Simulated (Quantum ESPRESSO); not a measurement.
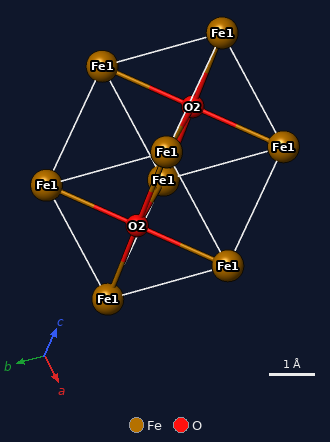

Fig. 1: The starting structure (ball-and-stick view of the cell of the calculation, seen at an oblique angle; atoms are numbered from 1 in the order of the input). An atom can appear more than once, as a periodic image. Near neighbours in the periodic cell (some may lie outside the picture): Fe has 6 O at 2.08 to 2.29 Å; O has 6 Fe at 2.08 to 2.29 Å.

# Geometry relaxation, with input and output: FeO (part 1 of 2)

- system: FeO (2 atoms in the cell)
- method: Kohn-Sham DFT of a periodic cell, PBEsol, GBRV 1.5 PBEsol, spin-polarised (Quantum ESPRESSO 7.5)

The structure derives from a Materials Project entry.

The program's output
```
This program is part of the open-source Quantum ESPRESSO suite
     for quantum simulation of materials; please cite
         "P. Giannozzi et al., J. Phys.:Condens. Matter 21 395502 (2009);
         "P. Giannozzi et al., J. Phys.:Condens. Matter 29 465901 (2017);
         "P. Giannozzi et al., J. Chem. Phys. 152 154105 (2020);
          URL
     in publications or presentations arising from this work. More details at

     Message from routine setup:
     using ibrav=0 with symmetry is DISCOURAGED, use correct ibrav instead

     K-points division:     npool     =       2
     Subspace diagonalization in iterative solution of the eigenvalue problem:
     a serial algorithm will be used

     G-vector sticks info
     --------------------
     sticks:   dense  smooth     PW     G-vecs:    dense   smooth      PW
     Sum        1191     591    201                23171     8191    1653

     Using Slab Decomposition

     bravais-lattice index     =            0
     lattice parameter (alat)  =       5.7851  a.u.
     unit-cell volume          =     144.3329 (a.u.)^3
     number of atoms/cell      =            2
     number of atomic types    =            2
     number of electrons       =        22.00
     number of Kohn-Sham states=           21
     kinetic-energy cutoff     =      56.0000  Ry
     charge density cutoff     =     448.0000  Ry
     scf convergence threshold =      4.0E-10
     mixing beta               =       0.3000
     number of iterations used =            8  plain     mixing
     energy convergence thresh.=      1.0E-05
     force convergence thresh. =      4.0E-04
     Exchange-correlation= SLA  PW   PSX  PSC
                           (   1   4  10   8   0   0   0)
     nstep                     =           40

     celldm(1)=   5.785105  celldm(2)=   0.000000  celldm(3)=   0.000000
     celldm(4)=   0.000000  celldm(5)=   0.000000  celldm(6)=   0.000000

     crystal axes: (cart. coord. in units of alat)
               a(1) = (  -0.518100   0.518100   0.680548 )
               a(2) = (   0.518100  -0.518100   0.680548 )
               a(3) = (   0.528566   0.528566  -0.680548 )

     reciprocal axes: (cart. coord. in units 2 pi/alat)
               b(1) = ( -0.009555  0.955510  0.734702 )
               b(2) = (  0.955510 -0.009555  0.734702 )
               b(3) = (  0.945955  0.945955  0.000000 )

     PseudoPot. # 1 for Fe read from file:
     fe_pbesol_v1.5.uspp.F.UPF
     Pseudo is Ultrasoft + core correction, Zval = 16.0
     Generated by new atomic code, or converted to UPF format
     Using radial grid of  861 points,  6 beta functions with:
                l(1) =   0
                l(2) =   0
                l(3) =   1
                l(4) =   1
                l(5) =   2
                l(6) =   2
     Q(r) pseudized with  8 coefficients,  rinner =    1.000   1.000   1.000
                                                       1.000   1.000

     PseudoPot. # 2 for O  read from file:
     o_pbesol_v1.2.uspp.F.UPF
     Pseudo is Ultrasoft + core correction, Zval =  6.0
     Generated by new atomic code, or converted to UPF format
     Using radial grid of  737 points,  5 beta functions with:
                l(1) =   0
                l(2) =   0
                l(3) =   1
                l(4) =   1
                l(5) =   2
     Q(r) pseudized with  8 coefficients,  rinner =    0.900   0.900   0.900
                                                       0.900   0.900

     atomic species   valence    mass     pseudopotential
     Fe               16.00    55.84500     Fe( 1.00)
     O                 6.00    15.99900     O ( 1.00)

     Starting magnetic structure
     atomic species   magnetization
     Fe              0.188
     O               0.000

      8 Sym. Ops., with inversion, found

   Cartesian axes

     site n.     atom                  positions (alat units)
         1        Fe     tau(   1) = (   0.0000000   0.0000000   0.0000000  )
         2        O      tau(   2) = (   0.0000000   0.0000000   0.6805478  )

     number of k points=    27  Fermi-Dirac smearing, width (Ry)=  0.0037
                       cart. coord. in units 2pi/alat
        k(    1) = (   0.0000000   0.0000000   0.0000000), wk =   0.0080000
        k(    2) = (   0.1891910   0.1891910   0.0000000), wk =   0.0160000
        k(    3) = (   0.3783820   0.3783820   0.0000000), wk =   0.0160000
        k(    4) = (   0.1911020  -0.0019110   0.1469404), wk =   0.0640000
        k(    5) = (   0.3802930   0.1872800   0.1469404), wk =   0.0640000
        k(    6) = (   0.5694840   0.3764710   0.1469404), wk =   0.0320000
        k(    7) = (   0.3822040  -0.0038220   0.2938809), wk =   0.0640000
        k(    8) = (   0.5713950   0.1853690   0.2938809), wk =   0.0640000
        k(    9) = (   0.1930130  -0.1930130   0.2938809), wk =   0.0320000
        k(   10) = (   0.1891910   0.1891910   0.2938809), wk =   0.0320000
        k(   11) = (   0.3783820   0.3783820   0.2938809), wk =   0.0320000
        k(   12) = (   0.0000000   0.0000000   0.2938809), wk =   0.0160000
        k(   13) = (   0.3802930   0.1872800   0.4408213), wk =   0.0640000
        k(   14) = (   0.5694840   0.3764710   0.4408213), wk =   0.0320000
        k(   15) = (   0.0019110  -0.1911020   0.4408213), wk =   0.0640000
        k(   16) = (  -0.3841151   0.1949241  -0.1469404), wk =   0.0640000
        k(   17) = (  -0.0057331   0.5733060  -0.1469404), wk =   0.0640000
        k(   18) = (  -0.7624970  -0.1834579  -0.1469404), wk =   0.0320000
        k(   19) = (  -0.1930130   0.1930130   0.0000000), wk =   0.0160000
        k(   20) = (  -0.0038220   0.3822040   0.0000000), wk =   0.0320000
        k(   21) = (   0.1853690   0.5713950   0.0000000), wk =   0.0320000
        k(   22) = (   0.3783820   0.3783820   0.5877618), wk =   0.0320000
        k(   23) = (   0.7567640   0.7567640   0.5877618), wk =   0.0320000
        k(   24) = (  -0.0000000  -0.0000000   0.5877618), wk =   0.0160000
        k(   25) = (  -0.3860261   0.3860261   0.0000000), wk =   0.0160000
        k(   26) = (  -0.1968351   0.5752171   0.0000000), wk =   0.0320000
        k(   27) = (  -0.0076441   0.7644081   0.0000000), wk =   0.0320000

     Dense  grid:    23171 G-vectors     FFT dimensions: (  40,  40,  40)

     Smooth grid:     8191 G-vectors     FFT dimensions: (  27,  27,  27)

     Check: negative core charge=   -0.000029
     Generating pointlists ...
     new r_m :   0.2807 (alat units)  1.6240 (a.u.) for type    1
     new r_m :   0.2807 (alat units)  1.6240 (a.u.) for type    2

     Initial potential from superposition of free atoms

     starting charge      21.0000, renormalised to      22.0000
     Starting wfcs are   17 randomized atomic wfcs +    4 random wfcs

     Self-consistent Calculation

     iteration #  1     ecut=    56.00 Ry     beta= 0.30
     Davidson diagonalization with overlap
     ethr =  1.00E-02,  avg # of iterations =  5.6

     total energy              =    -282.20149528 Ry
     estimated scf accuracy    <       0.72472083 Ry

     total magnetization       =     3.91 Bohr mag/cell
     absolute magnetization    =     3.91 Bohr mag/cell

     iteration #  2     ecut=    56.00 Ry     beta= 0.30
     Davidson diagonalization with overlap
     ethr =  3.29E-03,  avg # of iterations =  1.9

     total energy              =    -282.34224873 Ry
     estimated scf accuracy    <       0.23653267 Ry

     total magnetization       =     3.38 Bohr mag/cell
     absolute magnetization    =     3.38 Bohr mag/cell

     iteration #  3     ecut=    56.00 Ry     beta= 0.30
     Davidson diagonalization with overlap
     ethr =  1.08E-03,  avg # of iterations =  1.0

     total energy              =    -282.39107830 Ry
     estimated scf accuracy    <       0.03569213 Ry

     total magnetization       =     4.00 Bohr mag/cell
     absolute magnetization    =     4.00 Bohr mag/cell

     iteration #  4     ecut=    56.00 Ry     beta= 0.30
     Davidson diagonalization with overlap
     ethr =  1.62E-04,  avg # of iterations =  1.2

     total energy              =    -282.39822015 Ry
     estimated scf accuracy    <       0.01458755 Ry

     total magnetization       =     4.01 Bohr mag/cell
     absolute magnetization    =     4.01 Bohr mag/cell

     iteration #  5     ecut=    56.00 Ry     beta= 0.30
     Davidson diagonalization with overlap
     ethr =  6.63E-05,  avg # of iterations =  1.8

     total energy              =    -282.39970091 Ry
     estimated scf accuracy    <       0.00191534 Ry

     total magnetization       =     4.02 Bohr mag/cell
     absolute magnetization    =     4.02 Bohr mag/cell

     iteration #  6     ecut=    56.00 Ry     beta= 0.30
     Davidson diagonalization with overlap
     ethr =  8.71E-06,  avg # of iterations =  2.1

     total energy              =    -282.40009400 Ry
     estimated scf accuracy    <       0.00006950 Ry

     total magnetization       =     4.02 Bohr mag/cell
     absolute magnetization    =     4.02 Bohr mag/cell

     iteration #  7     ecut=    56.00 Ry     beta= 0.30
     Davidson diagonalization with overlap
     ethr =  3.16E-07,  avg # of iterations =  2.3

     total energy              =    -282.40011540 Ry
     estimated scf accuracy    <       0.00001033 Ry

     total magnetization       =     4.02 Bohr mag/cell
     absolute magnetization    =     4.03 Bohr mag/cell

     iteration #  8     ecut=    56.00 Ry     beta= 0.30
     Davidson diagonalization with overlap
     ethr =  4.69E-08,  avg # of iterations =  1.5

     total energy              =    -282.40011946 Ry
     estimated scf accuracy    <       0.00000096 Ry

     total magnetization       =     4.02 Bohr mag/cell
     absolute magnetization    =     4.03 Bohr mag/cell

     iteration #  9     ecut=    56.00 Ry     beta= 0.30
     Davidson diagonalization with overlap
     ethr =  4.35E-09,  avg # of iterations =  2.0

     total energy              =    -282.40012033 Ry
     estimated scf accuracy    <       0.00000059 Ry

     total magnetization       =     4.02 Bohr mag/cell
     absolute magnetization    =     4.03 Bohr mag/cell

     iteration # 10     ecut=    56.00 Ry     beta= 0.30
     Davidson diagonalization with overlap
     ethr =  2.66E-09,  avg # of iterations =  1.1

     total energy              =    -282.40012045 Ry
     estimated scf accuracy    <       0.00000008 Ry

     total magnetization       =     4.02 Bohr mag/cell
     absolute magnetization    =     4.03 Bohr mag/cell

     iteration # 11     ecut=    56.00 Ry     beta= 0.30
     Davidson diagonalization with overlap
     ethr =  3.59E-10,  avg # of iterations =  1.4

     total energy              =    -282.40012049 Ry
     estimated scf accuracy    <          9.6E-10 Ry

     total magnetization       =     4.02 Bohr mag/cell
     absolute magnetization    =     4.03 Bohr mag/cell

     iteration # 12     ecut=    56.00 Ry     beta= 0.30
     Davidson diagonalization with overlap
     ethr =  4.38E-12,  avg # of iterations =  2.0

     Magnetic moment per site  (integrated on atomic sphere of radius R)
     atom   1 (R=0.281)  charge= 13.3600  magn=  3.4126
     atom   2 (R=0.281)  charge=  5.6077  magn=  0.3174

     End of self-consistent calculation

 ------ SPIN UP ------------

          k = 0.0000 0.0000 0.0000 (   993 PWs)   bands (ev):

   -76.6643 -42.8221 -42.8090 -42.8064  -7.1831   9.0689   9.1419   9.1847
     9.2901   9.3963   9.4067   9.4322   9.4385  12.7974  27.9465  29.3358
    29.3698  29.4583  31.0652  31.7182  34.1728

          k = 0.1892 0.1892 0.0000 (  1006 PWs)   bands (ev):

   -76.6628 -42.8275 -42.8212 -42.8095  -6.8245   6.6514   8.3736   8.6488
     8.8235   9.5165  10.0233  10.1921  10.7120  15.2911  24.9002  25.2984
    27.2637  28.1644  34.4409  36.2500  36.7119

          k = 0.3784 0.3784 0.0000 (  1014 PWs)   bands (ev):

   -76.6603 -42.8407 -42.8362 -42.8145  -6.3001   5.8508   8.1649   8.4412
     8.5458   9.6798  10.1935  10.2166  10.3681  17.6443  20.9119  23.9454
    26.6423  27.7663  36.8487  39.3027  40.7441

          k = 0.1911-0.0019 0.1469 (  1015 PWs)   bands (ev):

   -76.6629 -42.8314 -42.8136 -42.8102  -6.8470   7.0032   7.6715   7.7753
     9.4182   9.5148   9.7907  10.9869  11.2731  14.7760  23.9691  26.9689
    28.4790  30.0293  31.6804  32.6428  36.3561

          k = 0.3803 0.1873 0.1469 (  1018 PWs)   bands (ev):

   -76.6609 -42.8422 -42.8255 -42.8146  -6.3682   5.7451   7.0375   7.4634
     9.3231   9.9259  10.2401  11.0899  11.4950  17.3254  21.6300  23.2977
    26.7843  29.5601  35.3135  36.6021  37.4882

          k = 0.5695 0.3765 0.1469 (  1029 PWs)   bands (ev):

   -76.6597 -42.8411 -42.8399 -42.8177  -6.1299   6.0635   6.6953   7.4575
     9.2803  10.0685  10.3248  10.3760  11.0570  18.7901  20.6729  22.0876
    26.9275  28.6443  36.1196  37.7668  40.0313

          k = 0.3822-0.0038 0.2939 (  1018 PWs)   bands (ev):

   -76.6608 -42.8523 -42.8172 -42.8144  -6.2326   4.9462   6.6987   6.8578
     9.8345   9.8985  10.3688  12.0689  12.6479  16.5914  21.0617  24.3940
    26.3469  30.9918  34.0043  34.5519  35.9164

          k = 0.5714 0.1854 0.2939 (  1021 PWs)   bands (ev):

   -76.6600 -42.8516 -42.8260 -42.8165  -6.0833   5.1395   6.5694   6.7454
     9.8248   9.9219  10.4457  11.1821  12.4812  18.5130  20.5441  22.2313
    26.2714  32.0328  33.4008  35.4511  37.8084

          k = 0.1930-0.1930 0.2939 (  1018 PWs)   bands (ev):

   -76.6612 -42.8446 -42.8192 -42.8136  -6.4051   5.6371   6.8539   7.3270
     9.6245   9.7378  10.3965  10.6122  12.5279  16.9223  22.1570  23.5030
    27.5535  30.6998  33.1794  34.1530  37.7363

          k = 0.1892 0.1892 0.2939 (  1014 PWs)   bands (ev):

   -76.6613 -42.8432 -42.8177 -42.8160  -6.4236   5.7162   6.9095   7.3316
     9.5988   9.7831  10.4217  10.5439  12.3840  16.8620  22.4395  23.3246
    27.4123  30.5618  33.5048  34.0179  38.0911

          k = 0.3784 0.3784 0.2939 (  1025 PWs)   bands (ev):

   -76.6599 -42.8436 -42.8284 -42.8240  -6.0959   5.7867   6.5874   6.8131
     9.8880   9.9288  10.3425  10.4633  11.6670  19.4074  20.8293  21.6213
    25.8420  31.3661  34.2931  38.4026  38.6776

          k = 0.0000 0.0000 0.2939 (  1025 PWs)   bands (ev):

   -76.6622 -42.8360 -42.8152 -42.8138  -6.6876   6.2044   8.0395   8.1078
     9.0585   9.4616  10.5031  10.5404  10.5406  16.1366  24.4905  26.3641
    26.6590  27.2112  34.9976  35.9879  36.8025

          k = 0.3803 0.1873 0.4408 (  1019 PWs)   bands (ev):

   -76.6599 -42.8515 -42.8245 -42.8190  -6.0850   5.1732   6.5704   6.7892
     9.8076   9.9235  10.4321  11.2260  12.3652  18.4899  20.5277  22.3828
    26.0815  31.7991  33.1629  35.7627  37.9849

          k = 0.5695 0.3765 0.4408 (  1015 PWs)   bands (ev):

   -76.6598 -42.8449 -42.8269 -42.8258  -6.0776   5.7431   6.5805   6.7973
     9.8722   9.9198  10.3774  10.4700  11.7224  19.4938  20.9982  21.3256
    25.8704  31.1197  34.4191  38.6676  38.7258

          k = 0.0019-0.1911 0.4408 (  1026 PWs)   bands (ev):

   -76.6602 -42.8508 -42.8208 -42.8192  -6.2339   5.3988   6.9914   7.3551
     9.2667   9.9340  10.4419  11.0813  11.6158  17.8583  21.6505  24.0582
    25.3283  28.3562  35.4715  36.9465  38.5260

          k =-0.3841 0.1949-0.1469 (  1012 PWs)   bands (ev):
```

The PBEsol relaxation behind this (2 atoms in its input) took 34 s on 2 MPI ranks of Intel Xeon at 2.5 GHz (Skylake/Cascade Lake). Launch command: `OMP_NUM_THREADS=1 mpirun -n 2 pw.x -nk 2 -in pw.in > pw.out`. The host was shared with other jobs.
